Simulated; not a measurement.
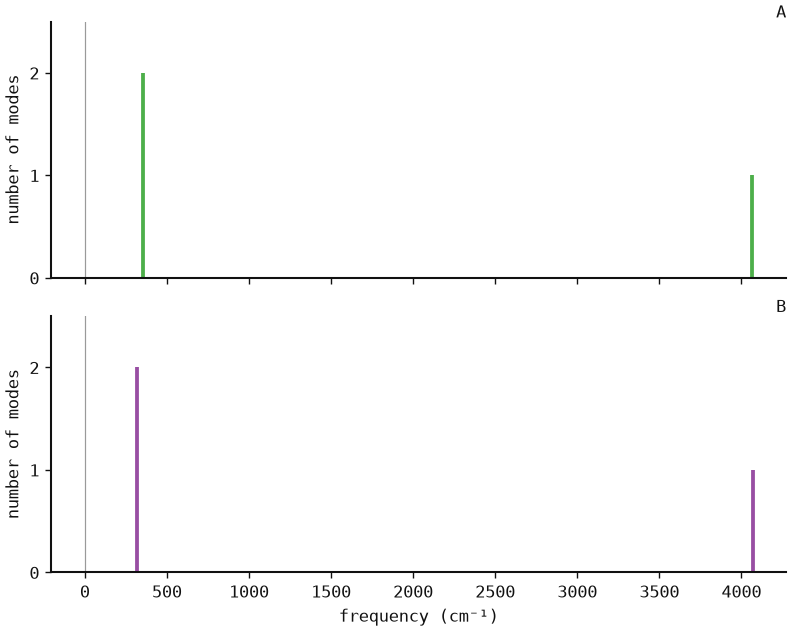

The figure compares two calculations of the zone-centre optical phonon frequencies (the three acoustic modes are left out). The first is for H, space group I4/mmm (No. 139).

Structure:
```
H
1.0
    -1.10211    1.10211    1.56904
     1.10211   -1.10211    1.56904
     1.10211    1.10211   -1.56904
H
2
Cartesian
  0.0000 0.0000 2.7562
  0.0000 0.0000 0.3819
```

How it was computed, with an electronic-structure code: harmonic phonon frequencies at the zone centre with atoms at rest in the given cell, without the long-range term of polar modes, the three translations left out, imaginary frequencies are negative; plane waves with PAW datasets, Γ-centred k mesh. Level: LDA, no spin polarisation.

```json
{"setting": "wave cutoff", "value": "420 eV"}
{"setting": "k mesh", "value": "12×12×12"}
{"setting": "occupations", "value": "fixed"}
{"setting": "pressure", "value": "20 GPa"}
{"setting": "phonon method", "value": "linear response"}
```

In the second, the cell is expanded by 14.5 % in volume, to 4.36 Å³/atom, with shape and atoms relaxed (pressure 12 GPa against 20).

> Which of A and B is the second calculation, and what did the change do?

B. The highest mode hardly changes (4061.6 and 4068.2 cm⁻¹) and the lowest optical mode falls from 357.0 to 318.4 cm⁻¹ (−11 %). The shift of the highest mode amounts to a Grüneisen parameter of −0.01.

Run times: two timed runs behind this (LDA phonon) took 7.1 s of wall time each, on one thread (processor not recorded). The program was a development build.
